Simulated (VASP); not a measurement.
# HCl: what the fields show

The calculation's input:

```
  ALGO = Normal
  EDIFF = 1E-7
  ENCUT = 520
  GGA = PS
  ISIF = 2
  ISMEAR = 0
  LASPH = T
  LCHARG = T
  LELF = T
  LREAL = F
  LVHAR = T
  LWAVE = F
  NBANDS = 11
  NELM = 100
  PREC = Accurate
  SIGMA = 0.01
```

Run with:

```sh
cat potpaw_PBE.64/H/POTCAR potpaw_PBE.64/Cl/POTCAR > POTCAR
mpirun -np 1 vasp_std > vasp.out
```

Below, planes, directions and counts refer to the conventional cell (a = 3.92 Å, b = 3.92 Å, c = 5.30 Å, α = 90.00°, β = 90.00°, γ = 90.00°).

Space group I4mm; a cell that goes back to a database of computed crystals (as listed there, or changed since), not necessarily the ambient phase.

Level of theory: VASP 6.6.1, Kohn-Sham DFT of a periodic cell, PBEsol, VASP PAW PBE potentials, recommended.

In a PAW calculation such maps are meaningful between the atoms, not at the nuclei.

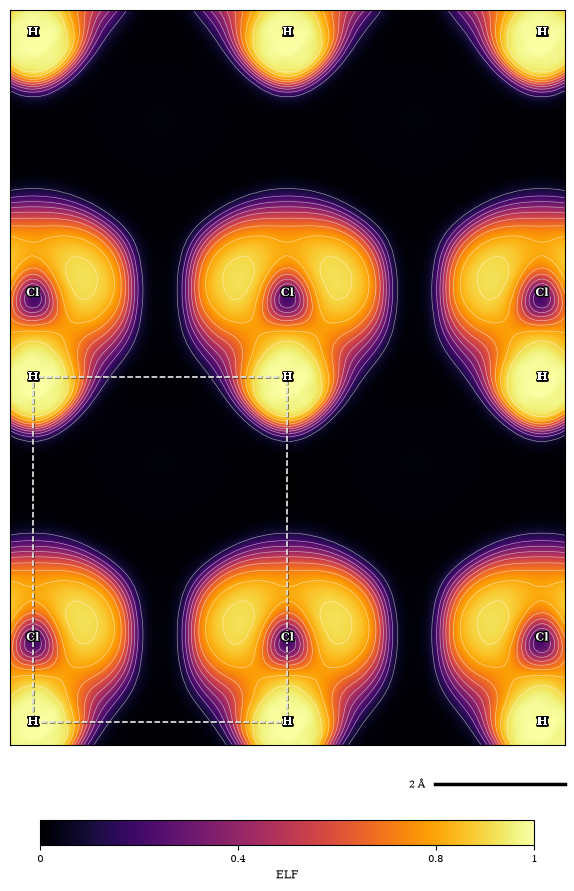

Figure 1. Electron localisation function on the (010) plane of the conventional cell.

What does the map show?

Answer.
- The plane passes through H and Cl nuclei.
- Cl–H (1.30 Å): the ELF climbs to about 1 towards the hydrogen, as it does in any bond to H; an ordinary covalent bond to hydrogen.
- The ELF also peaks beside Cl, away from the bonds: lone-pair regions.

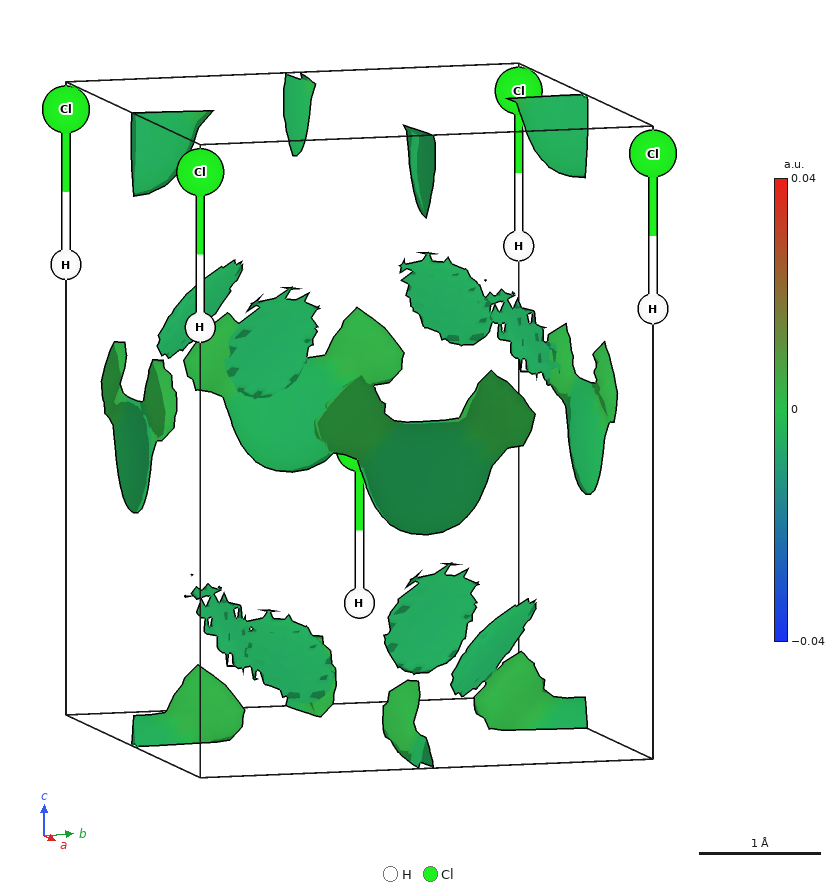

Figure 2. Non-covalent interaction (NCI) plot: the surface where the reduced density gradient is 0.5, for densities under 0.05 a.u., coloured by sign(λ₂)ρ; seen slightly off an axis.

What holds or crowds the atoms apart from the covalent bonds?

Answer.
- Between Cl on one side and Cl on the other: a weak contact (green) (×4)
- Between H and Cl on one side and Cl on the other: a weak contact (green) (×8)

Metal or insulator at this level of theory?

Answer. It is gapped, with a Kohn–Sham gap of 5.1 eV on the k-point mesh, an upper bound to the gap of this method.

Timing: the PBEsol single point behind this (2 atoms in its input) needed 41 s (wall time) on one MPI rank of AMD EPYC 9R45 (Zen 5). The host was shared with other jobs, which can slow a run.
